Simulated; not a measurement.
```
Te Mo
1.0
     6.33063    0.00000   -0.00612
     0.00000    3.46914    0.00000
    -0.96025    0.00000   13.27610
Te Mo
8 4
Direct
  0.55654 0.75000 0.34523
  0.44346 0.25000 0.65477
  0.58911 0.25000 0.10668
  0.41089 0.75000 0.89332
  0.09680 0.75000 0.15548
  0.90320 0.25000 0.84452
  0.05352 0.25000 0.39288
  0.94648 0.75000 0.60712
  0.31982 0.75000 0.50645
  0.68018 0.25000 0.49355
  0.18217 0.25000 0.00813
  0.81783 0.75000 0.99187
```

Space group P2₁/m; computed without spin polarisation.

Method: DFT PBE+D3(BJ), scalar-relativistic, plane waves, PAW.

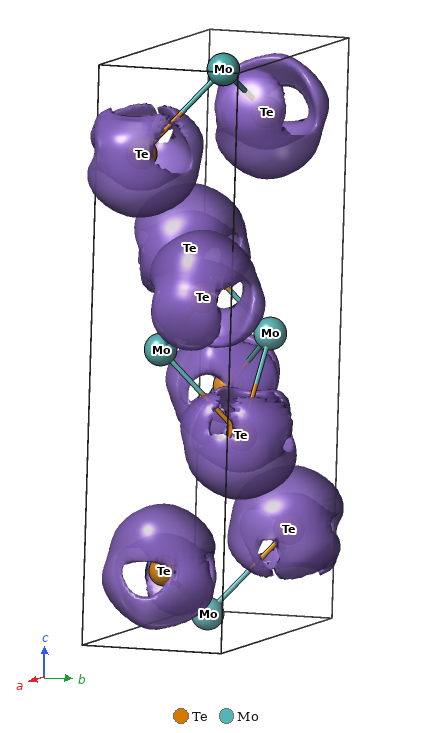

Te₂Mo. Isosurface of the ELF at 0.55 (purple), seen slightly off an axis. Only the valence region is drawn (cores and ρ < 0.01 e/Å³ removed). Sticks mark near contacts.

What do the ELF domains correspond to?

Answer. The surface consists of eight regions wrapped around Te (the valence shell of each), counted in one cell of 12 atoms. Any copies at cell faces, edges or corners count once. Along the contacts the grid gives the following. Te–Mo (2.70 Å): the ELF is about 0.50 at the midpoint. Te–Mo (2.79 Å): the ELF is about 0.55 at the midpoint.

Does the calculation make it a metal, or give it a gap?

Answer. It has no gap at the Fermi level in this calculation; for some compounds with open d or f shells that is a failure of the functional, or of the magnetic order tried, and not a property.

Timing: a run of the PBE+D3(BJ) cell relaxation behind this (12 atoms in its input) took 6.5 min of wall time on 4 threads of Arm Neoverse V1, with a peak memory of 2.2 GiB. The command was `dft run input.yaml --threads 4 --pin off --max-ram 10240MiB --backend cpu --events-out ev --progress --plain --runs-dir out`. The host was shared, and the program was a development build.
